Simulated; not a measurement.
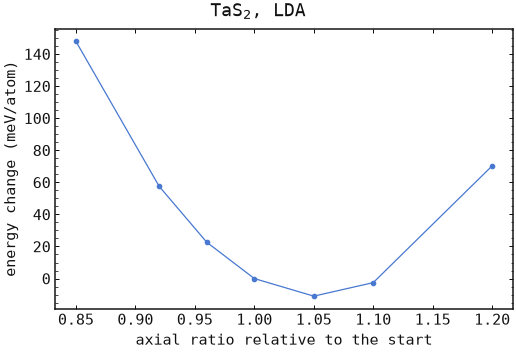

Plotted: energy change against relative axial ratio for TaS₂, space group P-3m1 (No. 164).

Structure:
```
CELL_PARAMETERS angstrom
3.35000 0.00000 0.00000
-1.67500 2.90119 0.00000
0.00000 0.00000 5.86000
ATOMIC_POSITIONS crystal
Ta 0.00000 0.00000 0.00000
S 0.33333 0.66667 0.25000
S 0.66667 0.33333 0.75000
```

Calculation: deformation of a crystal at fixed volume, lengths along the axis scaled against those across it, fractional coordinates fixed, by plane-wave density functional theory with PAW datasets, free energies less that of the undisturbed cell, pressure positive in compression; scalar-relativistic. Level: LDA, no spin polarisation.

- wave cutoff: 420 eV
- k mesh: 18×18×10
- occupations: Gaussian
- smearing width: 0.15 eV
- k shift: (0, 0, 0) (mesh steps)
- start: as given
- path: axial
- axis direction: (0, 0, 1) (Cartesian unit vector)

From this curve and the settings, what does the calculation give for the pressure at the same points?

The pressure goes from 1.055 GPa at relative axial ratio 0.85 to 0.637 GPa at 1.20, not monotonically, with a high of 1.486 GPa at 0.96.

```tsv
axial ratio relative to the start	pressure (GPa)
0.85	1.055
0.92	1.420
0.96	1.486
1.00	1.466
1.05	1.340
1.10	1.140
1.20	0.637
```

Limits of the calculation: no spin polarisation, a magnetic state may lie lower; reference crystal is not relaxed; the atomic fractions, and in a volume scan the shape, are frozen while scaling, which makes layered, chain and framework solids too stiff.

Run times: 7 of the runs behind this (LDA single point; inputs of 3 atoms) took 10 to 14 s of wall time each (median 11 s), on one thread (processor not recorded). The program was a development build.
